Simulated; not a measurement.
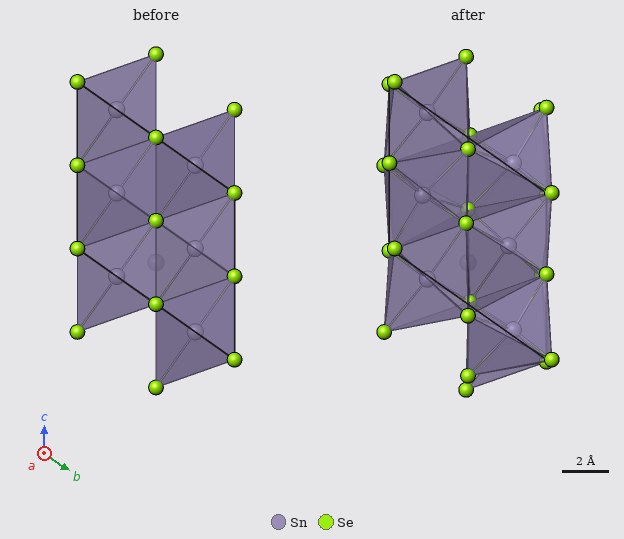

The structure of a defect cell of composition Sn₇Se₈ (started half-way along a vacancy jump, in the symmetry of that start) before (left) and after (right) a relaxation, at one scale.

The picture is a polyhedral view of the cell of the calculation (origin shifted), seen along the a axis.

All numbers below come from DFT PBE+D3(BJ), scalar-relativistic, plane waves, PAW.

Input file:
```yaml
crystal:
  lattice:
    - [0.0, 8.4440215827, 0.0]
    - [-8.4440215827, 0.0, 0.0]
    - [4.2220107914, -4.2220107914, 5.9710971959]
  atoms:
    - { symbol: Sn, position: [0.6250443571, 0.3750443571, 0.2500887142] }
    - { symbol: Sn, position: [0.1250443571, 0.8750443571, 0.2500887142] }
    - { symbol: Sn, position: [0.6250443571, 0.8750443571, 0.2500887142] }
    - { symbol: Sn, position: [0.6249556429, 0.3749556429, 0.7499112858] }
    - { symbol: Sn, position: [0.1249556429, 0.3749556429, 0.7499112858] }
    - { symbol: Sn, position: [0.6249556429, 0.8749556429, 0.7499112858] }
    - { symbol: Sn, position: [0.125, 0.625, 0.5] }
    - { symbol: Se, position: [0.8749675975, 0.6249675975, 0.7499351949] }
    - { symbol: Se, position: [0.3749675975, 0.6249675975, 0.7499351949] }
    - { symbol: Se, position: [0.8749675975, 0.1249675975, 0.7499351949] }
    - { symbol: Se, position: [0.3749675975, 0.1249675975, 0.7499351949] }
    - { symbol: Se, position: [0.3750324025, 0.6250324025, 0.2500648051] }
    - { symbol: Se, position: [0.8750324025, 0.6250324025, 0.2500648051] }
    - { symbol: Se, position: [0.3750324025, 0.1250324025, 0.2500648051] }
    - { symbol: Se, position: [0.8750324025, 0.1250324025, 0.2500648051] }
basis:
  ecutwfc: 420
kpoints:
  mp_grid: { grid: [4, 4, 4] }
hamiltonian:
  xc: pbe
  dispersion: d3bj
scf:
  occupations: { method: gaussian, width: 0.05 }
output:
  forces: true
  stress: true
  eigenvalues: true
  write_density: true
  write_potential: true
  elf: true
  volumetric_format: npy
relax:
  adjacent_minimum: "off"
  f_tol: 0.02
  max_steps: 60
  escape_saddle: false
```

Command:
```bash
dft run input.yaml --threads 4 --pin off --max-ram 9216MiB --backend cpu --events-out ev --progress --plain --runs-dir out
```

### Describe what moved and what it gained.

The energy falls by 3.567 eV per cell of the calculation in 7 geometry steps. Largest force component: 5.4 eV/Å at the start, 0.0051 eV/Å at the end. The largest moves, 0.59 Å, are those of Se9 and Se13. Se9 goes along [1 0 1]. By element the largest moves are Se 0.59 Å, Sn 0.33 Å. The lattice vectors keep their values. Near-neighbour distances that change, for instance: Se9–Se13 4.223 → 3.043 Å, Sn7–Se13 2.111 → 2.700 Å, Sn3–Se14 2.985 → 2.847 Å, Sn3–Se10 2.985 → 2.847 Å. Among the angles between lasting bonds that change: Se9–Sn4–Se13 90.0° → 63.9°, Sn3–Se13–Sn4 90.0° → 116.1°, Se9–Sn4–Se10 180.0° → 160.7°. Cost: 4 min on 4 threads of Arm Neoverse V2, on a shared host, peak memory 2 GiB.

Limits of the set-up: the periodic images lie only 8.4 Å apart, so the values are limited by the cell's size.
